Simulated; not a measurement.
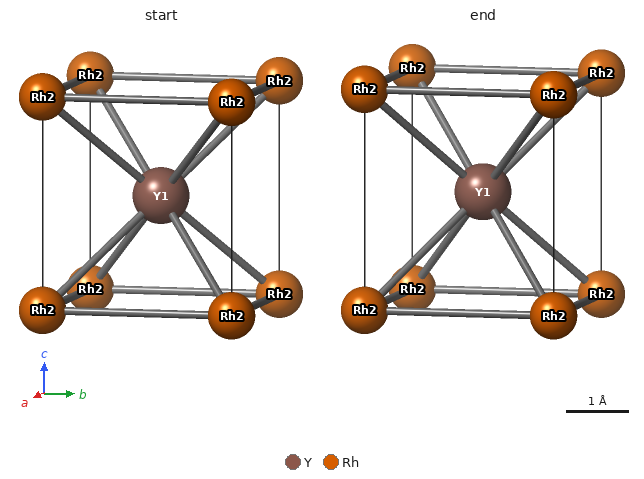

The structure of a crystal of YRh (set up in P4/mmm) before (left) and after (right) a relaxation, at one scale.

A ball-and-stick model of the cell of the calculation, seen slightly off an axis.

Case: biaxial strain in the a-b plane of -6.0 %; c and atoms relaxed.

Computed with an electronic-structure code, DFT PBEsol, scalar-relativistic, plane waves, PAW.

Input
```yaml
crystal:
  lattice:
    - [3.1803923575, 0.0, 0.0]
    - [0.0, 3.1803923575, 0.0]
    - [0.0, 0.0, 3.5051983855]
  atoms:
    - { symbol: "Y", position: [0.5, 0.5, 0.5] }
    - { symbol: Rh, position: [0.0, 0.0, 0.0] }
basis:
  ecutwfc: 420
kpoints:
  mp_grid: { grid: [16, 16, 16] }
hamiltonian:
  xc: pbesol
scf:
  occupations: { method: gaussian, width: 0.1 }
output:
  forces: true
  stress: true
  eigenvalues: true
relax:
  adjacent_minimum: "off"
  f_tol: 0.008
  max_steps: 40
  cell: { stress_tol: 0.015, fix: [a, b, gamma] }
```

Run as
```bash
dft run input.yaml --threads 1 --pin off --max-ram 2560MiB --backend cpu --events-out ev --progress --plain --runs-dir out
```

What changed between the two?

The atoms keep their places relative to the cell (all moves are under 0.005 Å). The volume changes by +3.5 %, with a = b unchanged at 3.180 Å, c 3.505 → 3.630 Å (+3.5 %). Near-neighbour distances that change, for instance: Y1–Y1 3.505 → 3.630 Å, Y1–Rh2 2.851 → 2.890 Å. The space group stays P4/mmm (No. 123). The energy falls by 31.1 meV per cell of the calculation in 3 accepted moves (4 points after the start). All forces vanish by symmetry, so only the cell relaxes. The pressure goes from 12.61 to 6.79 GPa. The SCF was repeated once at an unchanged geometry on a basis and grid sized afresh for the cell, which shifted the energy by 0.2 meV per cell of the calculation at most. The run took 71 s on 1 thread of Arm Neoverse V1, with other jobs on the host, peak memory 0.5 GiB.
